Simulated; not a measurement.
System: IrPt₅.

```
CELL_PARAMETERS angstrom
2.80004 0.00000 0.00000
-1.40002 2.42491 0.00000
0.00000 0.00000 13.65486
ATOMIC_POSITIONS crystal
Ir 0.00000 0.00000 0.00000
Pt 0.33333 0.66667 0.16169
Pt 0.66667 0.33333 0.33053
Pt 0.00000 0.00000 0.50000
Pt 0.33333 0.66667 0.66947
Pt 0.66667 0.33333 0.83831
```

Space group P-3m1; computed without spin polarisation.

These are results of DFT PBE, scalar-relativistic, plane waves, PAW, not measurements.

Predict the valence pseudo-density and electron localisation function between the atoms.

Answer. Pt–Pt (2.80 Å): ρ at the midpoint is about 0.36 e/Å³; the ELF is about 0.30 at the midpoint; no shared electron pair shows on this line.
Ir–Ir (2.80 Å): ρ at the midpoint is about 0.38 e/Å³; the ELF is about 0.35 at the midpoint.

Does the calculation give a band gap?

Answer. It has no gap at the Fermi level at this level of theory.

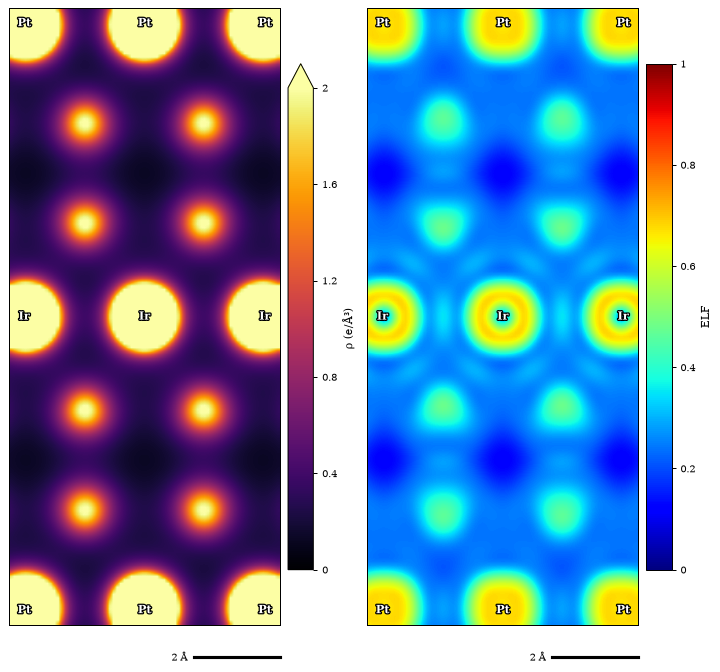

Computed valence pseudo-density and electron localisation function on the (100) plane of the conventional cell, in this order. Atoms just off the plane (Pt, 0.8 Å away) can leave unmarked features too.

Timing: the PBE cell relaxation behind this (6 atoms in its input) needed 43 s of wall time on 2 threads of Intel Xeon 6975P-C (Granite Rapids), with a peak memory of 0.63 GiB. Launch command: `dft run input.yaml --threads 2 --pin off --max-ram 5120MiB --backend cpu --events-out ev --progress --plain --runs-dir out`. The host was shared with other jobs. The program was a development build.
